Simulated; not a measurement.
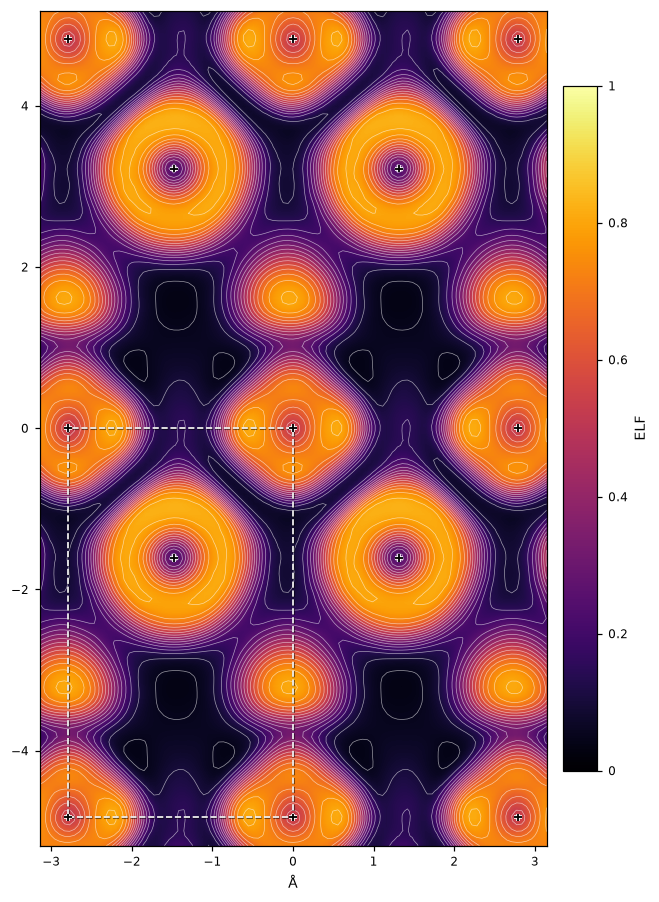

The ELF on a plane through atoms (crosses mark nuclei in the plane).

Level of theory: DFT PBEsol, scalar-relativistic, plane waves, PAW.

Candidates:
A. TiO, a = 2.79 Å, b = 2.79 Å, c = 4.83 Å, α = 90.00°, β = 90.00°, γ = 90.00°. Space group Pmn2₁; not relaxed (largest force 0.8 eV/Å); computed without spin polarisation; PAW files of the earlier set (soft_1).
B. Te₂Mo, a = 3.49 Å, b = 3.49 Å, c = 24.43 Å, α = 90.00°, β = 90.00°, γ = 120.00°. Space group P-3m1; a cell that goes back to a database of computed crystals (as listed there, or changed since), not necessarily the ambient phase; computed without spin polarisation; PAW files of the earlier set (soft_1).

Which candidate gave the map?

Answer. Candidate A: TiO on the (100) plane of the conventional cell, which holds Ti and O. Ti–O (2.08 Å): the ELF peaks at about 0.80 in the valence shell of O, 0.6 Å from its nucleus, and is about 0.15 at the midpoint: no localised pair shows between them. Ti–Ti (2.79 Å): the ELF is about 0.15 at the midpoint (no localised pair shows between them).

Wall-clock times: PBEsol single point (4 atoms), 25 s on 4 threads of AMD EPYC 7R43 (Zen 3); PBEsol cell relaxation (6 atoms), 60 s on 4 threads of Intel Xeon Platinum 8375C (Ice Lake). Each time covers all that its run computed. The hosts were shared, so the times are rough. The program was a development build.
